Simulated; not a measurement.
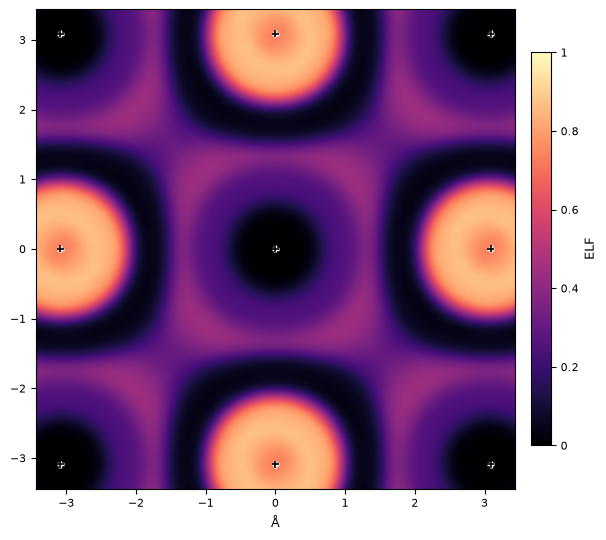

The ELF on a plane through atoms (crosses mark nuclei in the plane).

These are results of Kohn-Sham DFT of a periodic cell, r2SCAN, built-in PAW, not measurements.

Candidates:
A. Si, a = 6.69 Å, b = 6.69 Å, c = 3.87 Å, α = 90.00°, β = 90.00°, γ = 90.00°. Space group I4/mmm; a structure from a database of computed crystals, not necessarily the ambient phase.
B. CaZn, a = 6.18 Å, b = 6.18 Å, c = 6.18 Å, α = 90.00°, β = 90.00°, γ = 90.00°. Space group Fm-3m; a structure from a database of computed crystals, not necessarily the ambient phase.

Question: Which system is this?

Answer: Candidate B: CaZn on the (100) plane of the conventional cell, which holds Zn and Ca. Ca–Zn (3.09 Å): the ELF is about 0.20 at the midpoint (no shared electron pair shows on this line).

Cost: of two timed runs behind this (inputs of 2 to 4 atoms), the shorter took 2 s of wall time and the longer 12 s, on 2 threads of Arm Neoverse N1 or Arm Neoverse V2. Among them: r2SCAN single point, 12 s. The hosts were shared, so the times are rough. The program was a development build.
